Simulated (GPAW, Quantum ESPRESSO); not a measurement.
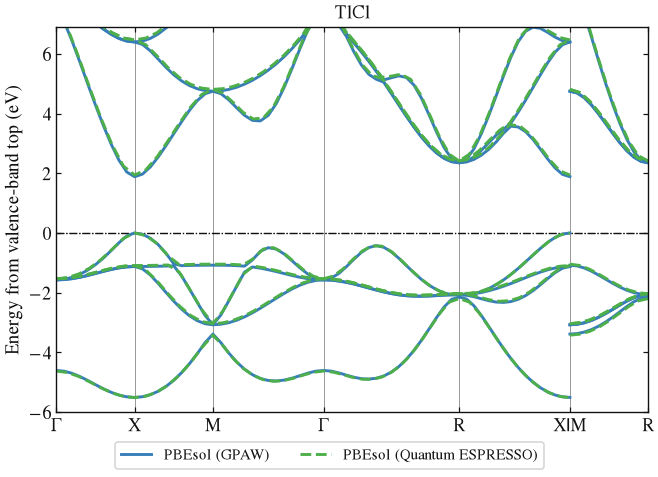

Band structures of CsCl-type TlCl, space group Pm-3m (No. 221), 2 atoms in the cell (cubic a = 3.834 Å), by two programs with one functional on the same cell. Each is counted from its own valence-band top.

What changes from one program to the other?

PBEsol (GPAW) gives a gap of 1.88 eV along the path and PBEsol (Quantum ESPRESSO) gives a gap of 1.94 eV along the path.

Settings. PBEsol (GPAW): PAW data sets generated in the run's folder for this functional, no spin polarisation, no spin-orbit coupling, 7×7×7 k mesh, 600 eV cutoff, Fermi-Dirac smearing of 0.05 eV (GPAW). PBEsol (Quantum ESPRESSO): PseudoDojo 0.4.1 SR PBEsol standard, no spin polarisation, no spin-orbit coupling, 7×7×7 k mesh, 844 eV cutoff, Fermi-Dirac smearing of 0.05 eV (Quantum ESPRESSO).

Spin-orbit coupling is left out, which matters for Tl.

Wall times with 2 atoms in the input: PBEsol band structure in Quantum ESPRESSO, 36 s on one thread of Arm Neoverse V2. Each time covers all that its run computed. The hosts were shared, so the times are rough. Quantum ESPRESSO was version 7.5.
